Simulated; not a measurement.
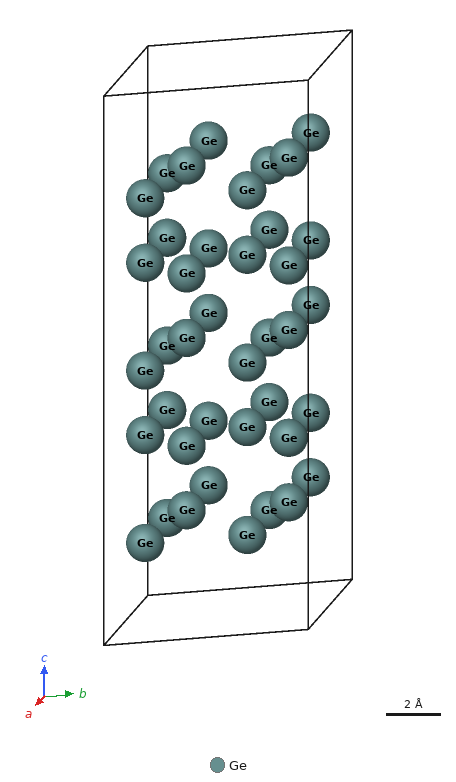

Figure 1. The input geometry (spheres-only view of the 2 × 2 repeat of the cell, with the vacuum cut short, seen slightly off an axis).

## Single-point calculation of Ge (part 1 of 2)

The run: single-point calculation of Ge (slab, 10 atoms in the cell). Method and program: DFT PBEsol, scalar-relativistic, plane waves, PAW, no spin polarisation.

The structure derives from a Materials Project entry. It belongs to a series of runs on one base structure; here: vacuum: 10. Figures and captions count atoms from 1; the log counts them from 0 in places.

The program's output
```
Engine: dft, x86_64-unknown-linux-gnu
Pseudopotentials: kind: paw
Pseudopotential: Ge, paw, valence charge 14, recommended cutoff 420 eV (normal), Ge.paw
Functional definition: PBEsol
  exchange = pbesol_x
  correlation = pbesol_c
Crystal: 10 atoms, lattice volume = 332.364 Å³
Basis set: ecut = 420 eV, 6549 PW (Γ), exchange–correlation on 54×54×324 points (8 copies of the dense FFT grid, shifted against one another)
Bands: 84, of which v1, the nominal top of the filled ones, is band 70 counted from 1 (69 counted from 0)
Symmetry: 6 space group operations
k-points: 12 of 81 (time reversal used)
Non-local potential: Ge, projectors of the file, l = 0: 2, l = 1: 2, l = 2: 3, l = 3: 1
PAW form: soft (Blöchl's): semilocal exchange-correlation on the pseudo side does not see the compensation charge
PAW frozen core: Ge, regenerated for the run's functional, and the local potential with it (the file was generated under x = pbe(κ = 0.804, μ = 0.2195149727645171), c = pbe(β = 0.06672455060314922))
PAW one-centre angular grid: Ge, 590 points (default); XC on 64 Gauss nodes
Initial density: superposition of atomic densities (neutral atoms: chi_scale 0, normalization atom), corrected by the library's trained network
Initial wavefunctions: pseudopotential atomic-orbital guess
Functional: x = pbesol(κ = 0.804, μ = 0.12345679012345678), c = pbesol(β = 0.046)
SCF iter   1: F=—  HF=-42532.646634 eV  |F-HF|=—  |Δ(HF+E_count)|=         —  Δρ=3.01e-3  dr2=4.21e-2  ethr=1.77e-3  p=0.000 e·Å  D=3.03e-13 V/Å  ΔV_dip=-0.00 eV  dr2_dipole=4.89e-6  V_vac-E_F(+/−)=4.88/4.88 eV  ⟨swp⟩=5.9  Hψ=3574  notcnv=0  defer=18
efield: sawtooth ramp at fractional position 0.9800 (placed from the atoms, in the widest stretch of the axis that holds none; the zero of the levels goes with the place), width 0.0400; the density the first Hamiltonian is built on has a dipole p = 0.000 e·Å; the dipole correction subtracts the counter field D = 3.03e-13 V/Å, which shifts the + side's vacuum level by -0.00 eV against the − side's; the planar-averaged density in the ramp window peaks in size at 2.4e-4 e/Å³
preconditioner: auto → LDOS  [metal: Δε(μ)=0.017 eV  Ē_g=22.092 eV  σ=0.100 eV  W_gap=0.10  n_scr=84 (ndim 8)  ℏωp=24.1 eV  f_vac=0.315  D(μ)=8.06/eV (n_scr^D=58)  β→1.0]
SCF iter   2: F=—  HF=-42532.632624 eV  |F-HF|=—  |Δ(HF+E_count)|=   1.40e-2  Δρ=1.03e-3  dr2=5.10e-3  ethr=3.01e-5  p=0.000 e·Å  D=9.00e-6 V/Å  ΔV_dip=-0.00 eV  dr2_dipole=3.27e-6  V_vac-E_F(+/−)=4.81/4.81 eV  ⟨swp⟩=2.0  Hψ=2016  notcnv=0  defer=26
SCF iter   3: F=—  HF=-42532.632749 eV  |F-HF|=—  |Δ(HF+E_count)|=   1.25e-4  Δρ=6.13e-4  dr2=1.78e-3  ethr=3.65e-6  p=0.000 e·Å  D=3.80e-6 V/Å  ΔV_dip=-0.00 eV  dr2_dipole=2.14e-7  V_vac-E_F(+/−)=4.80/4.80 eV  ⟨swp⟩=2.0  Hψ=1772  notcnv=0  defer=26
SCF iter   4: F=—  HF=-42532.631939 eV  |F-HF|=—  |Δ(HF+E_count)|=   8.10e-4  Δρ=2.09e-4  dr2=2.77e-4  ethr=1.27e-6  p=0.000 e·Å  D=1.89e-6 V/Å  ΔV_dip=-0.00 eV  dr2_dipole=2.36e-8  V_vac-E_F(+/−)=4.78/4.78 eV  ⟨swp⟩=2.0  Hψ=1768  notcnv=0  defer=26
SCF iter   5: F=—  HF=-42532.631869 eV  |F-HF|=—  |Δ(HF+E_count)|=   7.05e-5  Δρ=7.17e-5  dr2=5.72e-5  ethr=1.98e-7  p=0.000 e·Å  D=1.11e-6 V/Å  ΔV_dip=-0.00 eV  dr2_dipole=4.11e-9  V_vac-E_F(+/−)=4.78/4.78 eV  ⟨swp⟩=2.0  Hψ=1766  notcnv=0  defer=26
SCF iter   6: F=—  HF=-42532.631791 eV  |F-HF|=—  |Δ(HF+E_count)|=   7.76e-5  Δρ=2.67e-5  dr2=1.45e-5  ethr=4.09e-8  p=0.000 e·Å  D=6.66e-7 V/Å  ΔV_dip=-0.00 eV  dr2_dipole=3.00e-11  V_vac-E_F(+/−)=4.77/4.77 eV  ⟨swp⟩=2.3  Hψ=1233  notcnv=0  defer=26
SCF iter   7: F=—  HF=-42532.631790 eV  |F-HF|=—  |Δ(HF+E_count)|=   1.35e-6  Δρ=1.18e-5  dr2=3.00e-6  ethr=1.03e-8  p=0.000 e·Å  D=3.04e-7 V/Å  ΔV_dip=-0.00 eV  dr2_dipole=1.56e-10  V_vac-E_F(+/−)=4.77/4.77 eV  ⟨swp⟩=2.0  Hψ=1079  notcnv=0  defer=26
SCF iter   8: F=—  HF=-42532.631789 eV  |F-HF|=—  |Δ(HF+E_count)|=   1.85e-7  Δρ=8.05e-6  dr2=8.74e-7  ethr=2.14e-9  p=0.000 e·Å  D=1.01e-7 V/Å  ΔV_dip=-0.00 eV  dr2_dipole=7.20e-11  V_vac-E_F(+/−)=4.77/4.77 eV  ⟨swp⟩=2.0  Hψ=1768  notcnv=0  defer=26
SCF iter   9: F=—  HF=-42532.631789 eV  |F-HF|=—  |Δ(HF+E_count)|=   1.62e-7  Δρ=3.24e-6  dr2=2.84e-7  ethr=6.24e-10  p=0.000 e·Å  D=1.49e-8 V/Å  ΔV_dip=-0.00 eV  dr2_dipole=1.21e-11  V_vac-E_F(+/−)=4.77/4.77 eV  ⟨swp⟩=2.2  Hψ=1844  notcnv=0  defer=26
SCF iter  10: F=-42532.631789 eV  HF=-42532.631789 eV  |F-HF|=4.47e-8  |Δ(HF+E_count)|=   2.35e-8  Δρ=1.16e-6  dr2=4.69e-8  ethr=7.14e-11  p=-0.000 e·Å  D=-1.57e-8 V/Å  ΔV_dip=0.00 eV  dr2_dipole=5.86e-12  V_vac-E_F(+/−)=4.77/4.77 eV  ⟨swp⟩=15.2  Hψ=6789  notcnv=0
WARN: efield: at this solve's end the planar-averaged density reaches 1.28e-4 e/Å³ inside the ramp window [0.9384, 0.0616] (bound 1e-5 e/Å³), and -4.50e-5 e/Å³ on another of its planes; by the running means of the window's planes the mean density over a ramp is at most 9.82e-5 e/Å³, which is held to the bound (the quickstart, § The vacuum guard, A window that rings); the window's nearer edge stands 3.52 Å from this solve's nearest atom along the axis. Its work functions, free energy, forces, stress, dipole, levels and responses can be off, and this figure does not tell by how much. A short vacuum, a low `basis.ecutwfc` or `basis.ecutrho_ratio` and negative occupations (`scf.occupations.method`) can put density there. See the manual's quickstart, § The vacuum guard
SCF 1 converged in 10 iterations: F = -42532.631789 eV  dr2 = 4.69e-8
  greatest PAW one-centre occupation: 0.998 electrons in one spin orbital (limit 2), on the Ge atom at site 0 (counted from 0), in its partial waves of l = 2
```

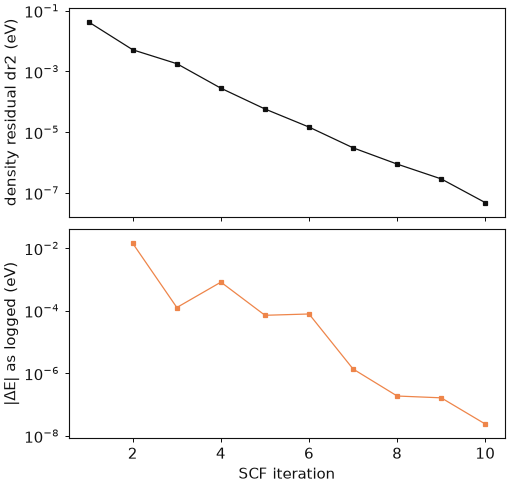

Figure 2. Convergence of the self-consistent field: density residual dr2 and size of the energy change against the SCF iteration. The residual falls at every step.

```
WARN: The output density's exchange-correlation potential varies sharply where the density is thin. Do not read a vacuum level from v_tot or v_xc, or from such a field of the output density. On a cell that repeats whose density bears no net charge and no dipole along the vacuum's axis use v_es (v_loc + v_h of the components); under efield.dipole_correction with no amplitude use v_es + v_field, which holds any external_charges[].barrier, or the levels of the report's work_function block, which leave it out; under a non-zero efield.amplitude the vacuum is tilted and has no level; on a cell that repeats and bears such a dipole with no correction it is tilted too, and efield.dipole_correction with no amplitude gives each side of its ramp a level where efield: is served; in a cell that repeats whose density bears a net charge (total_charge, or a fill off its count) it is curved and has none; of a slab under crystal.periodic whose density bears no net charge use v_es, which has a level on each side, short of where the two are joined; of another it falls or rises all the way out and has none; of a slab beside external_charges read slab_vacuum_level instead, which it has where they leave it neutral. The grid or the basis barely resolves most such structure, and the values can differ between equally converged runs; as a rule a tighter scf.convergence.dr2_threshold does not remove it. Where the density itself ripples (under the LDA too) a higher basis.ecutwfc lessens it. The files hold the spikes' plane waves up to the density's cutoff. Files: v_tot_of_output_density and the like, and their columns of v_z.tsv (output.write_potential); v_xc_of_output_density and the like, and their columns of v_comp_z.tsv (output.write_potential_components). Measured: with its Gaussian average of σ = 0.25 Å subtracted twice, the exchange-correlation potential is over 0.1 eV at 3833 of the grid points where the equally averaged density (valence and model cores) is under 1e-3 e/Å³, and 0.962 eV at the most among them, at an averaged density of 5.9e-6 e/Å³. The input density's (outcome.potential() and, of a run that writes arrays, v_tot and v_xc) is over 0.1 eV, so measured, at 3691 points of its own thin density, 1.04 eV at the most. See output.write_potential in the manual, Limitations
SCF converged after 10 iterations
Free energy (F): -42532.631789 eV
Harris-Foulkes:  -42532.631789 eV  (|F-HF|=4.47e-8)
Internal energy: -42532.591764 eV  (E = F + TS)
E sigma→0 (E₀):  -42532.611776 eV
Entropy (-TS):   -0.040026 eV (-4.003 meV/atom)
Fermi energy:    3.986927 eV
Dipole field:    D = 0.000003 V/Å  (p = 0.000005 e·Å, saw-weighted, corrected)
Work function:   Φ+ = 4.7655 eV (in doubt: plateau slope 1.2e-2 eV/Å)   Φ− = 4.7660 eV
Levels:          The Fermi level and band energies are counted from a zero that moves with the ramp; work functions are not
Vacuum region:   at the solve's end the planar-averaged density reaches 1.28e-4 e/Å³ inside the ramp window [0.9384, 0.0616] (bound 1e-5 e/Å³), and -4.50e-5 e/Å³ on another of its planes; by the running means of the window's planes the mean density over a ramp is at most 9.82e-5 e/Å³, which is held to the bound (the quickstart, § The vacuum guard, A window that rings)
--- Per-component energies (eV) ---
  E_band       = -2083.097649
  E_kinetic    = 1112.187823
  E_local      = -78185.488476  (includes V_loc(G=0)·N_el)
  E_nonlocal   = 4196.090924
  E_hartree    = 37280.248775
  E_xc         = -747.674792
  E_vxc        = -644.354027  (∫ρ·V_xc dr)
  E_paw        = -19785.161660  (= ΣΔE_a)
  E_vpaw       = -3121.994798  (= ΣTr[D̂ρ^β])
  E_aug_tail   = 0.003234  (compensation charges beyond the density's cutoff)
  E_efield     = 0.000000  (sawtooth field / dipole correction)
  E_vefield    = 0.000000  (∫n·V_field dr)
  E_ewald      = 13588.023047
  E_core_change = 9.179362  (= ΣΔE_core)
  E_smearing   = -0.040026  (= −TS)
  E_closure    = 0.000000  (closes the sum)
  Σ components = -42532.631789   (vs F -42532.631789, Δ=0.00e0)
--- Forces (eV/Å), atoms counted from 1 ---
  atom   1  Ge    -0.00000000     0.00000000     0.03780781
  atom   2  Ge    -0.00000000    -0.00000000    -0.21123318
  atom   3  Ge     0.00000000     0.00000000     0.08709680
  atom   4  Ge    -0.00000000     0.00000000     0.07315436
  atom   5  Ge    -0.00000000     0.00000000    -0.12419402
  atom   6  Ge     0.00000000    -0.00000000     0.12419402
  atom   7  Ge     0.00000000    -0.00000000    -0.07315456
  atom   8  Ge    -0.00000000     0.00000000    -0.08709674
  atom   9  Ge    -0.00000000     0.00000000     0.21123372
  atom  10  Ge     0.00000000     0.00000000    -0.03780851
  max |Σ_I F_I| component: 2.87e-7 eV/Å
--- Stress (GPa, compression-positive) ---
        0.039398       0.000000       0.000000
        0.000000       0.039398      -0.000000
        0.000000      -0.000000       0.535799
  P = ⅓ Tr σ = 0.2049 GPa (2.049 kbar)
--- Band table (eV; the first three rows and the last of 12) ---
  k-point 0: bands = ["-20.7209", "-20.7209", "-20.6630", "-20.6574", "-20.6574", "-20.6535", "-20.6391", "-20.6391", "-20.6354", "-20.6354", "-20.5725", "-20.5725", "-20.5678", "-20.5678", "-20.5668", "-20.5667", "-20.4751", "-20.4751", "-20.4464", "-20.4464", "-20.4262", "-20.4210", "-20.3917", "-20.3917", "-20.3916", "-20.3916", "-20.3604", "-20.3604", "-20.3582", "-20.3582", "-20.2612", "-20.2612", "-20.2612", "-20.2612", "-20.1987", "-20.1987", "-20.1987", "-20.1987", "-20.1781", "-20.1781", "-20.0584", "-20.0584", "-19.9833", "-19.9833", "-19.9833", "-19.9833", "-19.9544", "-19.9544", "-19.9544", "-19.9544", "-8.4503", "-8.0372", "-7.5172", "-6.9066", "-6.5678", "-2.8945", "-1.7068", "-0.2428", "1.4193", "2.8500", "2.8500", "3.1968", "3.2195", "3.2195", "3.6524", "3.6524", "4.1399", "4.1399", "4.2052", "4.3488", "4.3488", "4.5523", "4.9053", "5.0933", "5.5176", "5.6800", "6.7021", "6.7021", "7.2630", "7.2630", "7.6437", "7.8475", "7.8475", "8.1744"]
```

Time and hardware: the PBEsol single point behind this (10 atoms in its input) needed 46 s on one thread of Intel Xeon Platinum 8175M (Skylake/Cascade Lake), with a peak memory of 0.67 GiB. Launch command: `dft run input.yaml --threads 1 --pin off --max-ram 2560MiB --backend cpu --events-out ev --progress --plain --runs-dir out`. The host was shared with other jobs. The program was a development build.
